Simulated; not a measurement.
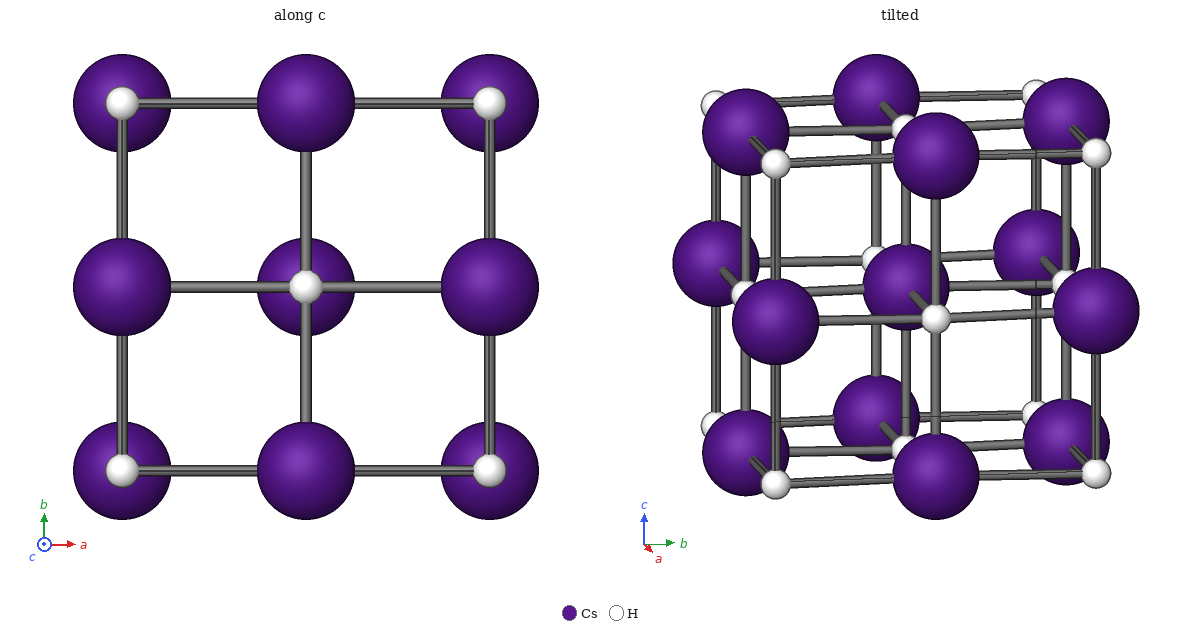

Crystal structure, ball-and-stick style, seen along the c axis and slightly off an axis. Thin lines show the drawn cell (a repeat of the simulation cell), with boundary atoms drawn in all their periodic places.

CsH, a = 6.38 Å, b = 6.38 Å, c = 6.38 Å, α = 90.00°, β = 90.00°, γ = 90.00°.

The numbers come from an electronic-structure code, DFT LDA, scalar-relativistic, plane waves, PAW, using plane-wave cutoff 420 eV, k-points about 0.21 Å⁻¹ apart, Gaussian smearing of 0.05 eV, no spin polarisation.

Question: How large a gap does the method give, if there is one?

Answer: A semiconductor at this level, with a gap of 1.96 eV on the k-mesh (the true edges may lie between mesh points, so the gap can be somewhat smaller).

Question: What is the computed pressure?

Answer: The computed pressure is -1.2 GPa (stretched: it would shrink).

Source of the structure: a structure as deposited in the Crystallography Open Database. The cell was then strained or its atoms displaced on purpose. A calculation with the program used it as input.

Timing: the LDA single point behind this (2 atoms in its input) needed 2 s on one thread (processor not recorded). The command was `dft run input.yaml --threads 1 --pin off --max-ram 1228MiB --backend cpu --events-out ev --progress --plain --runs-dir out`. The program was a development build.
